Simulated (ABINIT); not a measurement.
**Effective mass calculation of CaS (part 2 of 2)**

Continued. System: CaS (Fm-3m, 2 atoms in the cell). Method: Kohn-Sham DFT of a periodic cell, PBE, SPMS NC PBE v1.0, no spin polarisation (ABINIT 10.8.3); cutoff 489.81 eV, 6×6×6 k-mesh, fixed occupations. The structure derives from an entry of the Crystallography Open Database.

Geometry of the input (Å; fractional positions):
```
0.0000  2.8430  2.8430
2.8430  0.0000  2.8430
2.8430  2.8430  0.0000
Ca 0.0000  0.0000  0.0000
S  0.5000  0.5000  0.5000
```

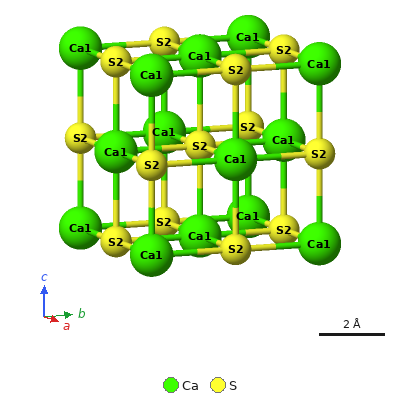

**Figure 1.** The structure (ball-and-stick view of the cell 4 times as large as that of the calculation, set on its symmetry axes, seen slightly off an axis; atoms are numbered from 1 in the order of the input).

### What the program printed, continued
```
================================================================================
 Non-SCF case, kpt    1 (  0.00000  0.00000  0.00000), residuals and eigenvalues=
  6.49E-21  6.89E-21  3.62E-21  2.12E-21  3.20E-21  5.11E-21  3.92E-21  1.88E-21
  5.08E-21  8.25E-21  2.00E-21  8.52E-21  1.32E-19  8.55E-20
 -1.3126E+00 -6.1271E-01 -6.1271E-01 -6.1271E-01 -2.8511E-01  1.3154E-01
  1.3154E-01  1.3154E-01  2.8352E-01  2.8352E-01  2.8352E-01  2.8515E-01
  3.0492E-01  3.0492E-01
 Non-SCF case, kpt    2 (  0.50000  0.50000  0.00000), residuals and eigenvalues=
  2.99E-21  2.57E-21  2.51E-21  2.53E-21  2.89E-21  8.22E-21  6.81E-21  5.73E-21
  4.01E-21  3.05E-21  8.20E-21  6.92E-21  4.61E-21  8.35E-21
 -1.3121E+00 -6.1721E-01 -6.1449E-01 -6.1449E-01 -2.6200E-01  4.7463E-02
  1.0175E-01  1.0175E-01  2.1758E-01  3.3566E-01  3.5357E-01  3.7891E-01
  3.7900E-01  3.7900E-01

--- !ResultsGS
iteration_state: {dtset: 2, }
comment   : Summary of ground state results
lattice_vectors:
- [  0.0000000,   5.3724914,   5.3724914, ]
- [  5.3724914,   0.0000000,   5.3724914, ]
- [  5.3724914,   5.3724914,   0.0000000, ]
lattice_lengths: [   7.59785,    7.59785,    7.59785, ]
lattice_angles: [ 60.000,  60.000,  60.000, ] # degrees, (23, 13, 12)
lattice_volume:   3.1013957E+02
convergence: {deltae:  0.000E+00, res2:  0.000E+00, residm:  8.523E-21, diffor:  0.000E+00, }
etotal    :  -4.99695615E+01
entropy   :   0.00000000E+00
fermie    :   1.31537315E-01
cartesian_stress_tensor: null
pressure_GPa: null
xred      :
- [  0.0000E+00,   0.0000E+00,   0.0000E+00, Ca]
- [  5.0000E-01,   5.0000E-01,   5.0000E-01,  S]
cartesian_forces: null
force_length_stats: {min: null, max: null, mean: null, }
...

 Integrated electronic density in atomic spheres:
 ------------------------------------------------
 Atom  Sphere_radius  Integrated_density
    1        2.00000          7.58674165
    2        2.00000          3.93452012
================================================================================

 ----iterations are completed or convergence reached----

 Mean square residual over all n,k,spin=   47.288E-22; max=  85.232E-22
 reduced coordinates (array xred) for    2 atoms
       0.000000000000      0.000000000000      0.000000000000
       0.500000000000      0.500000000000      0.500000000000

 cartesian coordinates (angstrom) at end:
    1      0.00000000000000     0.00000000000000     0.00000000000000
    2      2.84299999814230     2.84299999814230     2.84299999814230
 length scales=  7.597850162500  7.597850162500  7.597850162500 bohr
              =  4.020609155123  4.020609155123  4.020609155123 angstroms
 Eigenvalues (hartree) for nkpt=   2  k points:
 kpt#   1, nband= 14, wtk=  1.00000, kpt=  0.0000  0.0000  0.0000 (reduced coord)
  -1.31265   -0.61271   -0.61271   -0.61271   -0.28511    0.13154    0.13154    0.13154
   0.28352    0.28352    0.28352    0.28515    0.30492    0.30492
 kpt#   2, nband= 14, wtk=  1.00000, kpt=  0.5000  0.5000  0.0000 (reduced coord)
  -1.31210   -0.61721   -0.61449   -0.61449   -0.26200    0.04746    0.10175    0.10175
   0.21758    0.33566    0.35357    0.37891    0.37900    0.37900

================================================================================
== DATASET  3 ==================================================================

--- !DatasetInfo
iteration_state: {dtset: 3, }
dimensions: {natom: 2, nkpt: 2, mband: 14, nsppol: 1, nspinor: 1, nspden: 1, mpw: 1139, }
cutoff_energies: {ecut:  18.0, pawecutdg:  -1.0, }
electrons: {nelect:   1.60000000E+01, charge:   0.00000000E+00, occopt:   1.00000000E+00, tsmear:   1.00000000E-02, }
meta: {optdriver: 1, rfelfd: 2, }
...

 mkfilename : getwfk/=0, take file _WFK from output of DATASET   2.

 mkfilename : getden/=0, take file _DEN from output of DATASET   1.

 Exchange-correlation functional for the present dataset will be:
  GGA: Perdew-Burke-Ernzerhof functional - ixc=11
  J.P.Perdew, K.Burke, M.Ernzerhof, PRL 77, 3865 (1996)

 Real(R)+Recip(G) space primitive vectors, cartesian coordinates (Bohr,Bohr^-1):
 R(1)=  0.0000000  5.3724914  5.3724914  G(1)= -0.0930667  0.0930667  0.0930667
 R(2)=  5.3724914  0.0000000  5.3724914  G(2)=  0.0930667 -0.0930667  0.0930667
 R(3)=  5.3724914  5.3724914  0.0000000  G(3)=  0.0930667  0.0930667 -0.0930667
 Unit cell volume ucvol=  3.1013957E+02 bohr^3
 Angles (23,13,12)=  6.00000000E+01  6.00000000E+01  6.00000000E+01 degrees
 setup1 : take into account q-point for computing boxcut.

 getcut: wavevector=  0.0000  0.0000  0.0000  ngfft=  30  30  30
         ecut(hartree)=     18.000   => boxcut(ratio)=   2.06972

--- Pseudopotential description ------------------------------------------------
- pspini: atom type   1  psp file is ./20_Ca_10_2.3_2.7_pbe_n_v1.0.psp8
  20.00000  10.00000    220129                znucl, zion, pspdat
    8   11    2    4       400   0.00000      pspcod,pspxc,lmax,lloc,mmax,r2well
    3.99000000000000    6.00000000000000    0.00000000000000   rchrg,fchrg,qchrg
     nproj     2     2     2
     extension_switch     1

- pspini: atom type   2  psp file is ./16_S_6_1.8_1.9_pbe_n_v1.0.psp8
  16.00000   6.00000    211017                znucl, zion, pspdat
    8   11    2    4       600   0.00000      pspcod,pspxc,lmax,lloc,mmax,r2well
    5.99000000000000    6.00000000000000    0.00000000000000   rchrg,fchrg,qchrg
     nproj     2     2     2
     extension_switch     1

--------------------------------------------------------------------------------

 ==>  initialize data related to q vector <==

 The list of irreducible perturbations for this q vector is:
    1)    idir= 1    ipert=   3
    2)    idir= 2    ipert=   3
    3)    idir= 3    ipert=   3

================================================================================

--------------------------------------------------------------------------------
 Perturbation wavevector (in red.coord.)   0.000000  0.000000  0.000000
 Perturbation : derivative vs k along direction   1
 The set of symmetries contains only one element for this perturbation.
 symkpt : not enough symmetry to change the number of k points.

--------------------------------------------------------------------------------

--------------------------------------------------------------------------------

 Initialisation of the first-order wave-functions :
  ireadwf=   0

--- !BeginCycle
iteration_state: {dtset: 3, }
solver: {iscf: -3, nstep: 200, nline: 4, wfoptalg: 0, }
tolerances: {tolwfr: 1.00E-20, }
...

     iter   2DEtotal(Ha)        deltaE(Ha) residm    vres2
-ETOT  1  -22.461369944010     -2.246E+01 3.278E-02 0.000E+00
 ETOT  2  -22.468585714009     -7.216E-03 5.799E-04 0.000E+00
 ETOT  3  -22.468599346490     -1.363E-05 5.803E-06 0.000E+00
 ETOT  4  -22.468599388114     -4.162E-08 1.284E-07 0.000E+00
 ETOT  5  -22.468599388258     -1.444E-10 1.699E-09 0.000E+00
 ETOT  6  -22.468599388259     -6.075E-13 2.103E-10 0.000E+00
 ETOT  7  -22.468599388258      2.487E-14 2.155E-12 0.000E+00
 ETOT  8  -22.468599388258      4.974E-14 1.454E-13 0.000E+00
 ETOT  9  -22.468599388258     -2.842E-14 1.799E-15 0.000E+00
 ETOT 10  -22.468599388258      7.105E-15 9.246E-17 0.000E+00
 ETOT 11  -22.468599388258     -1.066E-14 2.444E-18 0.000E+00
 ETOT 12  -22.468599388258      3.553E-15 1.243E-19 0.000E+00
 ETOT 13  -22.468599388258     -7.105E-15 9.403E-21 0.000E+00

 At SCF step   13   max residual=  9.40E-21 < tolwfr=  1.00E-20 =>converged.
================================================================================

 ----iterations are completed or convergence reached----

 Mean square residual over all n,k,spin=   52.305E-22; max=  94.031E-22
 dfpt_looppert : ek2=    3.2826117896E+01
          f-sum rule ratio=    1.5162829294E+00
 Expectation of eigenvalue derivatives (hartree) for nkpt=   2  k points:
  (in case of degenerate eigenvalues, averaged derivative)
 kpt#   1, nband= 14, wtk=  0.50000, kpt=  0.0000  0.0000  0.0000 (reduced coord)
  -0.00000    0.00000    0.00000    0.00000    0.00000    0.00000    0.00000    0.00000
   0.00000    0.00000    0.00000    0.00000    0.00000    0.00000
 prteigrs : prtvol=0 or 1, do not print more k-points.

 2DEtotal=   -0.2246859939E+02 Ha. Also 2DEtotal=   -0.611401736360E+03 eV
    (  non-var. 2DEtotal :   -2.2468599388E+01 Ha)

--------------------------------------------------------------------------------
 Perturbation wavevector (in red.coord.)   0.000000  0.000000  0.000000
 Perturbation : derivative vs k along direction   2
 The set of symmetries contains only one element for this perturbation.
 symkpt : not enough symmetry to change the number of k points.

--------------------------------------------------------------------------------

--------------------------------------------------------------------------------

 Initialisation of the first-order wave-functions :
  ireadwf=   0

--- !BeginCycle
iteration_state: {dtset: 3, }
solver: {iscf: -3, nstep: 200, nline: 4, wfoptalg: 0, }
tolerances: {tolwfr: 1.00E-20, }
...

     iter   2DEtotal(Ha)        deltaE(Ha) residm    vres2
-ETOT  1  -22.462397315673     -2.246E+01 2.833E-02 0.000E+00
 ETOT  2  -22.468585770377     -6.188E-03 5.799E-04 0.000E+00
 ETOT  3  -22.468599345707     -1.358E-05 5.803E-06 0.000E+00
 ETOT  4  -22.468599387802     -4.210E-08 1.284E-07 0.000E+00
 ETOT  5  -22.468599387951     -1.481E-10 1.814E-09 0.000E+00
 ETOT  6  -22.468599387951     -5.471E-13 1.585E-10 0.000E+00
 ETOT  7  -22.468599387951     -3.553E-15 1.228E-12 0.000E+00
 ETOT  8  -22.468599387951     -3.908E-14 8.693E-14 0.000E+00
 ETOT  9  -22.468599387951     -3.553E-15 1.085E-15 0.000E+00
 ETOT 10  -22.468599387951      7.105E-15 7.507E-17 0.000E+00
 ETOT 11  -22.468599387951     -7.105E-15 1.321E-18 0.000E+00
 ETOT 12  -22.468599387951      3.553E-15 8.030E-20 0.000E+00
 ETOT 13  -22.468599387951     -3.553E-15 9.629E-21 0.000E+00

 At SCF step   13   max residual=  9.63E-21 < tolwfr=  1.00E-20 =>converged.
================================================================================

 ----iterations are completed or convergence reached----

 Mean square residual over all n,k,spin=   54.158E-22; max=  96.289E-22
 dfpt_looppert : ek2=    3.2826117896E+01
          f-sum rule ratio=    1.5162829293E+00
 Expectation of eigenvalue derivatives (hartree) for nkpt=   2  k points:
  (in case of degenerate eigenvalues, averaged derivative)
 kpt#   1, nband= 14, wtk=  0.50000, kpt=  0.0000  0.0000  0.0000 (reduced coord)
  -0.00000   -0.00000    0.00000    0.00000    0.00000   -0.00000   -0.00000   -0.00000
   0.00000   -0.00000   -0.00000    0.00000   -0.00000   -0.00000
 prteigrs : prtvol=0 or 1, do not print more k-points.

 2DEtotal=   -0.2246859939E+02 Ha. Also 2DEtotal=   -0.611401736352E+03 eV
    (  non-var. 2DEtotal :   -2.2468599388E+01 Ha)

--------------------------------------------------------------------------------
 Perturbation wavevector (in red.coord.)   0.000000  0.000000  0.000000
 Perturbation : derivative vs k along direction   3
 The set of symmetries contains only one element for this perturbation.
 symkpt : not enough symmetry to change the number of k points.

--------------------------------------------------------------------------------

--------------------------------------------------------------------------------

 Initialisation of the first-order wave-functions :
  ireadwf=   0

--- !BeginCycle
iteration_state: {dtset: 3, }
solver: {iscf: -3, nstep: 200, nline: 4, wfoptalg: 0, }
tolerances: {tolwfr: 1.00E-20, }
...

     iter   2DEtotal(Ha)        deltaE(Ha) residm    vres2
-ETOT  1  -22.461384585805     -2.246E+01 3.275E-02 0.000E+00
 ETOT  2  -22.468600344037     -7.216E-03 5.796E-04 0.000E+00
 ETOT  3  -22.468613977262     -1.363E-05 5.689E-06 0.000E+00
 ETOT  4  -22.468614018892     -4.163E-08 1.258E-07 0.000E+00
 ETOT  5  -22.468614019036     -1.444E-10 1.637E-09 0.000E+00
 ETOT  6  -22.468614019037     -5.613E-13 1.983E-10 0.000E+00
 ETOT  7  -22.468614019037     -3.553E-14 1.902E-12 0.000E+00
 ETOT  8  -22.468614019037     -7.105E-15 1.406E-13 0.000E+00
 ETOT  9  -22.468614019037      7.105E-15 1.555E-15 0.000E+00
 ETOT 10  -22.468614019037     -3.553E-15 8.570E-17 0.000E+00
 ETOT 11  -22.468614019037      0.000E+00 1.395E-18 0.000E+00
 ETOT 12  -22.468614019037      3.553E-15 6.587E-20 0.000E+00
 ETOT 13  -22.468614019037      3.553E-15 9.403E-21 0.000E+00

 At SCF step   13   max residual=  9.40E-21 < tolwfr=  1.00E-20 =>converged.
================================================================================

 ----iterations are completed or convergence reached----

 Mean square residual over all n,k,spin=   48.587E-22; max=  94.032E-22
 dfpt_looppert : ek2=    3.2826117896E+01
          f-sum rule ratio=    1.5162838888E+00
 Expectation of eigenvalue derivatives (hartree) for nkpt=   2  k points:
  (in case of degenerate eigenvalues, averaged derivative)
 kpt#   1, nband= 14, wtk=  0.50000, kpt=  0.0000  0.0000  0.0000 (reduced coord)
   0.00000   -0.00000   -0.00000   -0.00000   -0.00000   -0.00000   -0.00000   -0.00000
   0.00000   -0.00000   -0.00000    0.00000   -0.00000   -0.00000
 prteigrs : prtvol=0 or 1, do not print more k-points.

 2DEtotal=   -0.2246861402E+02 Ha. Also 2DEtotal=   -0.611402134484E+03 eV
    (  non-var. 2DEtotal :   -2.2468614019E+01 Ha)

 CALCULATION OF EFFECTIVE MASSES
 NOTE : Additional infos (eff. mass eigenvalues, eigenvectors and, if degenerate, average mass) are available in stdout.

 COMMENTS:
 - At k-point ( 0.000, 0.000, 0.000), bands     6 through     8
   are DEGENERATE (effective mass tensor is therefore not defined).
   See Section IIIB Eqs. (67)-(70) and Appendix E of PRB 93 205147 (2016).
 - Angular average effective mass for Frohlich model is to be averaged over degenerate bands. See later.
 - Associated theta integrals calculated with ntheta=     40 points.

 K-point ( 0.000, 0.000, 0.000) | band =     6
 Transport equivalent effective mass tensor:
             -0.2552864223              0.0000004467              0.0000004467
              0.0000004467             -0.2552864223              0.0000004468
              0.0000004467              0.0000004468             -0.2552864223
 Transport equivalent effective mass tensor eigenvalues:
             -0.2552868690             -0.2552868690             -0.2552855288
 Angular average effective mass 1/(<1/m>)=  -0.2496034442
 Angular average effective mass for Frohlich model (<m**0.5>)**2=  -0.2499969240
 Effective masses along directions: (cart. coord. / red. coord. -> eff. mass)
    1:   1.000000  0.000000  0.000000 /   0.000000  0.707107  0.707107 ->  -0.2268208493
    2:   0.000000  1.000000  0.000000 /   0.707107  0.000000  0.707107 ->  -0.2268208493
    3:   0.000000  0.000000  1.000000 /   0.707107  0.707107  0.000000 ->  -0.2268208493
    4:   0.707107  0.707107  0.000000 /   0.408248  0.408248  0.816497 ->  -0.2571871890
    5:   0.577350  0.577350  0.577350 /   0.577350  0.577350  0.577350 ->  -0.2692005300

 K-point ( 0.000, 0.000, 0.000) | band =     7
 Transport equivalent effective mass tensor:
             -1.0691062660              0.0000009012              0.0000007950
              0.0000009012             -1.0692294930              0.0000007468
              0.0000007950              0.0000007468             -1.0676642291
 Transport equivalent effective mass tensor eigenvalues:
             -1.0692294999             -1.0691062599             -1.0676642283
 Angular average effective mass 1/(<1/m>)=  -0.8664065839
 Angular average effective mass for Frohlich model (<m**0.5>)**2=  -0.8769919888
 Effective masses along directions: (cart. coord. / red. coord. -> eff. mass)
    1:   1.000000  0.000000  0.000000 /   0.000000  0.707107  0.707107 ->  -1.2022325431
    2:   0.000000  1.000000  0.000000 /   0.707107  0.000000  0.707107 ->  -1.2022325431
    3:   0.000000  0.000000  1.000000 /   0.707107  0.707107  0.000000 ->  -1.2022325431
    4:   0.707107  0.707107  0.000000 /   0.408248  0.408248  0.816497 ->  -0.7394589808
    5:   0.577350  0.577350  0.577350 /   0.577350  0.577350  0.577350 ->  -0.8483027227

 K-point ( 0.000, 0.000, 0.000) | band =     8
 Transport equivalent effective mass tensor:
             -1.2443773793              0.0000012653              0.0000013538
              0.0000012653             -1.2446373215              0.0000013886
              0.0000013538              0.0000013886             -1.2455584181
 Transport equivalent effective mass tensor eigenvalues:
             -1.2455584217             -1.2446373256             -1.2443773716
 Angular average effective mass 1/(<1/m>)=  -1.0967445592
 Angular average effective mass for Frohlich model (<m**0.5>)**2=  -1.1031116217
 Effective masses along directions: (cart. coord. / red. coord. -> eff. mass)
    1:   1.000000  0.000000  0.000000 /   0.000000  0.707107  0.707107 ->  -1.2022334381
    2:   0.000000  1.000000  0.000000 /   0.707107  0.000000  0.707107 ->  -1.2022334381
    3:   0.000000  0.000000  1.000000 /   0.707107  0.707107  0.000000 ->  -1.2022334381
    4:   0.707107  0.707107  0.000000 /   0.408248  0.408248  0.816497 ->  -1.2022326823
    5:   0.577350  0.577350  0.577350 /   0.577350  0.577350  0.577350 ->  -0.8483027227

 Angular average effective mass for Frohlich model, averaged over degenerate bands.
 Value of     (<<m**0.5>>)**2 =     6.871120E-01
 Absolute Value of <<m**0.5>> =     8.289222E-01

 K-point ( 0.500, 0.500, 0.000) | band =     9
 Effective mass tensor:
              0.3113750145             -0.0000014861              0.0000001047
             -0.0000014861              0.3113750145              0.0000001047
              0.0000001047              0.0000001047              1.4321710251
 Effective mass tensor eigenvalues:
              0.3113735284              0.3113765006              1.4321710251
 Angular average effective mass 1/(<1/m>)=   0.4212676362
 Angular average effective mass for Frohlich model (<m**0.5>)**2=   0.4690145334
 Effective masses along directions: (cart. coord. / red. coord. -> eff. mass)
    1:   1.000000  0.000000  0.000000 /   0.000000  0.707107  0.707107 ->   0.3113750145
    2:   0.000000  1.000000  0.000000 /   0.707107  0.000000  0.707107 ->   0.3113750145
    3:   0.000000  0.000000  1.000000 /   0.707107  0.707107  0.000000 ->   1.4321710251
    4:   0.707107  0.707107  0.000000 /   0.408248  0.408248  0.816497 ->   0.3113735284
    5:   0.577350  0.577350  0.577350 /   0.577350  0.577350  0.577350 ->   0.4212658783

 END OF EFFECTIVE MASSES SECTION

================================================================================

 ---- first-order wavefunction calculations are completed ----

 Total localisation tensor (bohr^2) in cartesian coordinates
  WARNING : still subject to testing - especially symmetries.
      direction              matrix element
   alpha     beta       real part   imaginary part
     1        1       3.8120889028   -0.0000000000
     1        2       1.9060465559   -0.0000000000
     1        3       1.9060423469   -0.0000000000
     2        1       1.9060465559   -0.0000000000
     2        2       3.8120889028   -0.0000000000
     2        3       1.9060423470   -0.0000000000
     3        1       1.9060423469   -0.0000000000
     3        2       1.9060423470   -0.0000000000
     3        3       3.8120846939   -0.0000000000

 respfn : d/dk was computed, but no 2DTE, so no DDB output.

== END DATASET(S) ==============================================================
================================================================================

 -outvars: echo values of variables after computation  --------
            acell      7.5978501625E+00  7.5978501625E+00  7.5978501625E+00 Bohr
           etotal1    -4.9969561463E+01
           etotal3    -2.2468614019E+01
            fcart1    -0.0000000000E+00 -0.0000000000E+00 -0.0000000000E+00
                      -0.0000000000E+00 -0.0000000000E+00 -0.0000000000E+00
            rprim      0.0000000000E+00  7.0710678120E-01  7.0710678120E-01
                       7.0710678120E-01  0.0000000000E+00  7.0710678120E-01
                       7.0710678120E-01  7.0710678120E-01  0.0000000000E+00
           strten1    -1.9690938942E-05 -1.9690938942E-05 -1.9690938942E-05
                       0.0000000000E+00  0.0000000000E+00  0.0000000000E+00
           xangst      0.0000000000E+00  0.0000000000E+00  0.0000000000E+00
                       2.8429999981E+00  2.8429999981E+00  2.8429999981E+00
             xred      0.0000000000E+00  0.0000000000E+00  0.0000000000E+00
                       5.0000000000E-01  5.0000000000E-01  5.0000000000E-01
 Calculation completed.
```

### Summary

```json
{"quantity": "outcome", "value": "converged"}
{"quantity": "space group (tolerance 0.01 Å)", "value": "Fm-3m (225)"}
{"quantity": "electrons treated", "value": "16"}
{"quantity": "free energy", "value": "−1359.7410 eV"}
{"quantity": "Fermi energy of the self-consistent step", "value": "3.579 eV"}
{"quantity": "pressure", "value": "0.58 GPa"}
{"quantity": "largest force (length of the vector)", "value": "under 0.001 eV/Å"}
```

Hardware: one thread of Arm Neoverse V1. The host was shared with other jobs.
